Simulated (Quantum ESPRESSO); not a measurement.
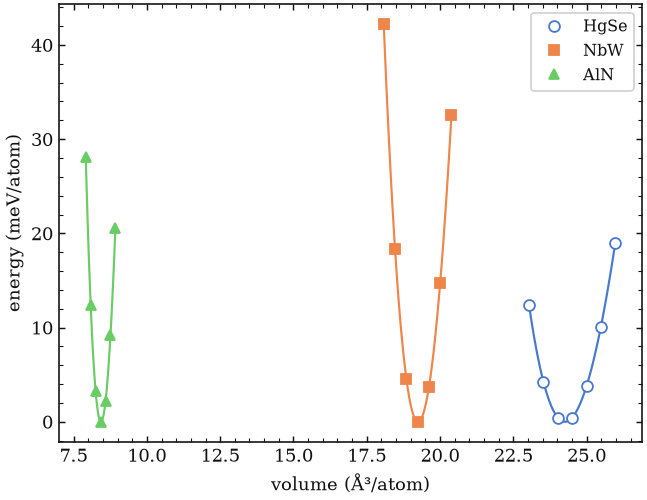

The figure shows the energy against volume, with one curve for each compound, for AlN, HgSe and NbW (all in space group Fm-3m (No. 225)).

How it was computed, with Quantum ESPRESSO 7.5: plane-wave DFT, no spin polarisation; energies at scaled volumes of the given cell, shape and fractions fixed, counted from the fit's minimum, third-order Birch-Murnaghan fit. Level: PBE.

```tsv
setting	value
occupations	Fermi–Dirac
smearing width	0.05 eV
potentials	SSSP 1.3 efficiency PBE
```

Settings that differ: HgSe: density cutoff 5990 eV, wave cutoff 816 eV, k mesh 8×8×8; NbW: density cutoff 5990 eV, wave cutoff 748 eV, k mesh 9×9×9; AlN: density cutoff 6530 eV, wave cutoff 816 eV, k mesh 11×11×11.

### Order the curves by fitted equilibrium volume, smallest first.

AlN 8.435, NbW 19.250, HgSe 24.259 Å³/atom.

### Order the curves by fitted bulk modulus, smallest first.

HgSe 57.8, NbW 170.9, AlN 253.1 GPa.

Caveats: spin-orbit coupling left out, heavy elements (HgSe).

Wall times with 2 atoms in the input: PBE single point (6 runs), 14 to 15 s each on one thread; PBE equation of state (3 runs), 1.7 to 3.9 min each on 1 to 2 threads or MPI ranks. They ran on various Arm Neoverse and Intel Xeon processors. Each time covers all that its run computed. The hosts were shared with other jobs.
